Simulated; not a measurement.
**Run report: LiNbO3, single-point calculation (part 2 of 2)**

Continued. System: LiNbO3 (R3c, 40 atoms in the cell). Method: DFT PBE, scalar-relativistic, plane waves, PAW, no spin polarisation; cutoff 420 eV, 3×3×3 k-mesh, Gaussian smearing of 0.05 eV. The structure derives from an entry of the Crystallography Open Database.

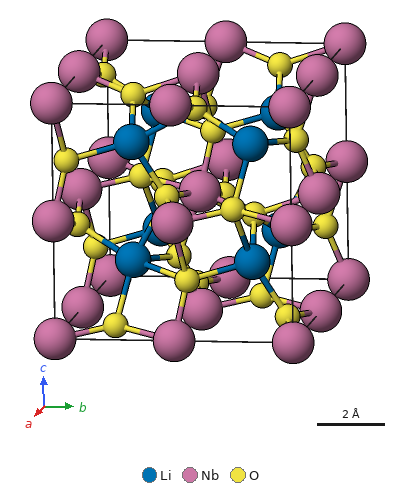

Figure 1. The input geometry (ball-and-stick view of the cell of the calculation, seen slightly off an axis). An atom can appear more than once, as a periodic image.

Output, continued
```
  k-point 0: bands = ["-46.8465", "-46.8414", "-46.8414", "-46.8414", "-46.8363", "-46.8363", "-46.8363", "-46.8314", "-35.3447", "-35.3440", "-35.3440", "-35.3440", "-35.3431", "-35.3431", "-35.3431", "-35.3421", "-23.1920", "-23.1920", "-23.1920", "-23.1829", "-23.1829", "-23.1829", "-23.1808", "-23.1808", "-23.1485", "-23.1485", "-23.1485", "-23.0989", "-23.0204", "-23.0204", "-23.0126", "-23.0126", "-23.0126", "-22.9560", "-22.9560", "-22.9560", "-22.9301", "-22.9301", "-22.9301", "-22.9102", "-9.6999", "-9.3526", "-9.3526", "-9.3526", "-9.0477", "-9.0477", "-9.0477", "-9.0316", "-9.0316", "-8.9438", "-8.9438", "-8.9438", "-8.1988", "-8.1988", "-8.1988", "-8.1279", "-8.1163", "-8.1163", "-8.1163", "-8.0616", "-8.0616", "-8.0616", "-7.9116", "-7.9116", "2.7263", "2.7263", "2.7263", "2.7532", "2.7532", "2.7532", "2.8401", "2.8401", "2.9109", "2.9109", "2.9109", "3.0366", "3.0807", "3.0807", "3.0807", "3.0980", "3.0980", "4.0034", "4.3773", "4.3773", "4.3773", "4.6234", "4.6234", "4.6234", "4.8943", "4.8943", "4.8943", "5.1553", "5.2432", "5.2432", "5.3126", "5.3126", "5.3126", "5.3832", "5.3832", "5.3832", "5.4944", "5.4944", "5.4944", "5.9067", "5.9067", "5.9067", "5.9718", "5.9718", "5.9718", "6.0420", "6.2233", "6.2233", "6.2233", "6.2857", "6.2857", "6.2857", "6.3691", "6.3691", "6.5511", "6.5511", "6.5511", "6.5625", "6.5643", "6.5643", "6.6172", "6.6172", "6.6172", "6.7834", "6.7896", "6.7896", "6.7896", "7.0691", "7.0691", "7.0691", "7.2529", "7.2529", "10.8731", "10.8731", "10.9623", "10.9623", "10.9623", "11.3422", "11.4476", "11.4476", "11.4476", "11.8967", "11.8967", "11.8967", "11.9459", "11.9459", "11.9459", "12.4545", "12.4545", "12.5353", "12.5353", "12.5353", "12.6254", "12.7252"]
  k-point 1: bands = ["-46.8452", "-46.8427", "-46.8401", "-46.8401", "-46.8376", "-46.8376", "-46.8351", "-46.8326", "-35.3446", "-35.3442", "-35.3438", "-35.3438", "-35.3433", "-35.3433", "-35.3428", "-35.3424", "-23.1891", "-23.1836", "-23.1824", "-23.1824", "-23.1808", "-23.1808", "-23.1608", "-23.1491", "-23.1394", "-23.1177", "-23.1177", "-23.0762", "-23.0558", "-23.0416", "-23.0416", "-23.0184", "-23.0147", "-23.0001", "-22.9554", "-22.9554", "-22.9464", "-22.9464", "-22.9292", "-22.9215", "-9.5827", "-9.4161", "-9.2248", "-9.2248", "-9.0887", "-9.0887", "-9.0125", "-8.9743", "-8.8738", "-8.8057", "-8.8057", "-8.7983", "-8.4513", "-8.3648", "-8.3648", "-8.3075", "-8.1662", "-8.1662", "-8.1101", "-8.1101", "-8.0943", "-8.0307", "-8.0240", "-7.9479", "2.7350", "2.7350", "2.7594", "2.7594", "2.7664", "2.8193", "2.8709", "2.9167", "3.0692", "3.1285", "3.1285", "3.1443", "3.2726", "3.3928", "3.4680", "3.6370", "3.6370", "3.8568", "3.8891", "3.8891", "4.2061", "4.2328", "4.4688", "4.6086", "4.6086", "4.7753", "4.7753", "4.8246", "4.9732", "4.9732", "5.0091", "5.1203", "5.2074", "5.4396", "5.4396", "5.4765", "5.5748", "5.5748", "5.7324", "5.7708", "5.7708", "5.9340", "5.9340", "5.9429", "6.0056", "6.0955", "6.1578", "6.1578", "6.1791", "6.2383", "6.3079", "6.3296", "6.3296", "6.4064", "6.4438", "6.5237", "6.5395", "6.5896", "6.5896", "6.6840", "6.6840", "6.7221", "6.8192", "6.8265", "6.8265", "6.8300", "6.8499", "7.1037", "7.1105", "7.1105", "7.1238", "7.1949", "10.8686", "10.9695", "11.0535", "11.0535", "11.2126", "11.3699", "11.3937", "11.3937", "11.4362", "11.7402", "11.9245", "11.9245", "11.9702", "12.0909", "12.0909", "12.1783", "12.4598", "12.4598", "12.5041", "12.5972", "12.6274", "12.6274"]
  k-point 2: bands = ["-46.8439", "-46.8414", "-46.8414", "-46.8389", "-46.8389", "-46.8364", "-46.8364", "-46.8339", "-35.3443", "-35.3440", "-35.3440", "-35.3435", "-35.3435", "-35.3431", "-35.3431", "-35.3426", "-23.1797", "-23.1793", "-23.1793", "-23.1765", "-23.1498", "-23.1396", "-23.1394", "-23.1394", "-23.1208", "-23.1208", "-23.1078", "-23.0645", "-23.0630", "-23.0554", "-23.0431", "-23.0431", "-23.0393", "-22.9976", "-22.9976", "-22.9771", "-22.9549", "-22.9451", "-22.9451", "-22.9363", "-9.4650", "-9.2777", "-9.2777", "-9.1432", "-9.0547", "-8.9048", "-8.8612", "-8.8612", "-8.8173", "-8.8173", "-8.8077", "-8.7165", "-8.4326", "-8.4240", "-8.4219", "-8.4219", "-8.3335", "-8.3335", "-8.3242", "-8.1888", "-8.1381", "-8.0768", "-8.0768", "-8.0153", "2.7512", "2.7512", "2.7797", "2.8233", "3.0454", "3.0977", "3.0977", "3.2006", "3.2006", "3.2179", "3.2753", "3.3796", "3.5192", "3.5192", "3.5956", "3.7157", "3.7642", "3.8553", "3.8553", "4.0240", "4.0331", "4.2620", "4.2662", "4.2662", "4.4462", "4.4462", "4.4775", "4.6077", "4.7817", "4.8577", "4.9899", "4.9908", "4.9908", "5.1804", "5.1804", "5.2445", "5.3683", "5.5363", "5.7024", "5.7024", "5.8114", "5.8114", "5.8258", "5.8358", "5.9688", "6.0863", "6.0863", "6.1224", "6.2176", "6.2996", "6.3759", "6.3759", "6.4086", "6.5327", "6.5327", "6.6033", "6.6221", "6.6221", "6.6594", "6.6791", "6.7457", "6.7457", "6.7931", "6.8357", "6.8436", "6.9455", "6.9455", "7.1310", "7.1393", "7.1573", "7.1573", "7.1700", "11.0271", "11.0271", "11.0791", "11.2351", "11.2531", "11.2531", "11.3827", "11.4316", "11.6440", "11.7427", "11.7427", "11.8642", "12.1011", "12.1011", "12.2173", "12.2568", "12.3102", "12.3102", "12.3974", "12.4682", "12.4931", "12.6479"]
  k-point 5: bands = ["-46.8427", "-46.8402", "-46.8401", "-46.8401", "-46.8376", "-46.8376", "-46.8376", "-46.8351", "-35.3442", "-35.3437", "-35.3437", "-35.3437", "-35.3433", "-35.3433", "-35.3433", "-35.3428", "-23.1502", "-23.1502", "-23.1470", "-23.1462", "-23.1425", "-23.1375", "-23.1375", "-23.1362", "-23.1105", "-23.1105", "-23.1103", "-23.0655", "-23.0624", "-23.0605", "-23.0605", "-23.0573", "-23.0511", "-22.9970", "-22.9955", "-22.9955", "-22.9757", "-22.9731", "-22.9731", "-22.9571", "-9.2908", "-9.1397", "-9.0933", "-9.0933", "-8.9337", "-8.9025", "-8.9025", "-8.8076", "-8.7958", "-8.7558", "-8.7558", "-8.7236", "-8.4345", "-8.4041", "-8.3898", "-8.3898", "-8.3864", "-8.3746", "-8.3746", "-8.3121", "-8.3121", "-8.2797", "-8.2741", "-8.2232", "2.8962", "2.9060", "2.9060", "3.0692", "3.1474", "3.1474", "3.3152", "3.3486", "3.3794", "3.3794", "3.4174", "3.4465", "3.8045", "3.8045", "3.8528", "3.9147", "3.9216", "4.0202", "4.0322", "4.0322", "4.1386", "4.1405", "4.1405", "4.1575", "4.1795", "4.2890", "4.3829", "4.3829", "4.5529", "4.5972", "4.6215", "4.6215", "4.7961", "4.8666", "4.8666", "4.9572", "5.1449", "5.3117", "5.3117", "5.4489", "5.4813", "5.6212", "5.7449", "5.7449", "5.8190", "6.0694", "6.0694", "6.1445", "6.4192", "6.4652", "6.4652", "6.5103", "6.6547", "6.6816", "6.6933", "6.6933", "6.7350", "6.7350", "6.7496", "6.7809", "6.8390", "6.8390", "6.8411", "6.8877", "6.9205", "7.0286", "7.0286", "7.0375", "7.1052", "7.1223", "7.1223", "7.1746", "10.9470", "10.9470", "10.9559", "11.1823", "11.2991", "11.2991", "11.5561", "11.6774", "11.8132", "11.9205", "11.9205", "11.9618", "11.9957", "12.0962", "12.0962", "12.1502", "12.2707", "12.2868", "12.2868", "12.4626", "12.4760", "12.4760"]
```

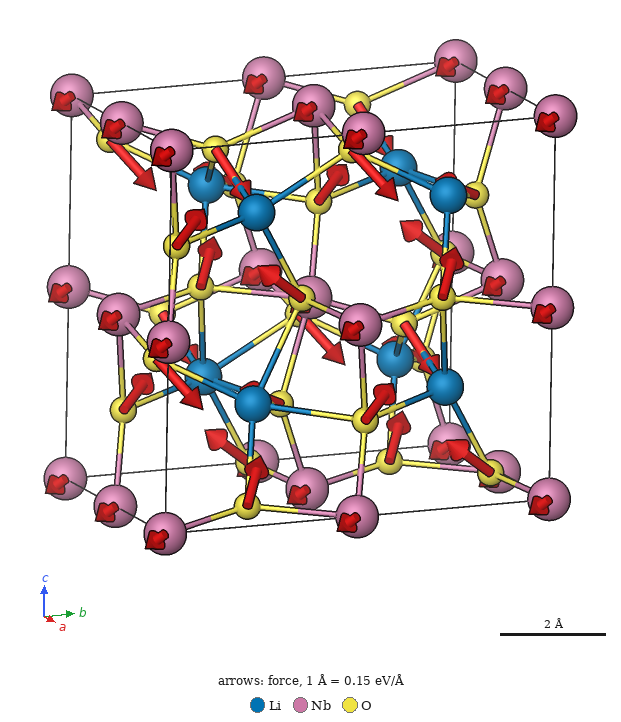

Figure 2. Forces on the atoms as red arrows (ball-and-stick view of the cell of the calculation, seen slightly off an axis); the smallest are left out. The largest act on all 24 O atoms (0.20 eV/Å); all 8 Nb atoms (0.09 eV/Å). Atoms are counted from 1 in the order of the input and aren't labelled in the picture. The geometry is not a stationary point of this energy.

The run behind this (40 atoms in its input) took 20 s on 4 threads of Arm Neoverse N1, with a peak memory of 1.7 GiB. Command: `dft run input.yaml --threads 4 --pin off --max-ram 10240MiB --backend cpu --events-out ev --progress --plain --runs-dir out`. The host was shared with other jobs. The program was a development build.
